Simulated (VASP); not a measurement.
NbTe2, space group P-3m1 (No. 164), a = 3.720 Å, b = 3.720 Å, c = 7.148 Å, α = 90.00°, β = 90.00°, γ = 120.00°

```json
{"site": "Te", "Wyckoff": "2d", "x": "0.3333", "y": "0.6667", "z": "0.2544"}
{"site": "Nb", "Wyckoff": "1a", "x": "0.0000", "y": "0.0000", "z": "0.0000"}
```

Origin: a cell listed in the Materials Project, as set up for an electronic-structure calculation.

Question: Describe the coordination of Nb.

Answer: NbTe6: a slightly distorted octahedron (coordination number 6, S = 0.75; next best trigonal prism, S = 14.9). Bonds: 6 × Nb–Te 2.81 Å. The next neighbour, not counted, lies at 3.72 Å.

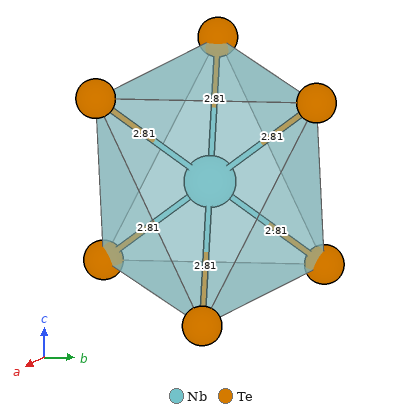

The polyhedron about Nb. The shape measure S (0 to 100) is the computed least-squares distance from an ideal polyhedron; S = 0 means ideal.

Run time: the PBE single point behind this (3 atoms in its input) needed 56 s of wall time on one MPI rank of Intel Xeon Platinum 8488C (Sapphire Rapids). Command: `mpirun -np 1 vasp_std > vasp.out`. The host was shared, so the time is rough.
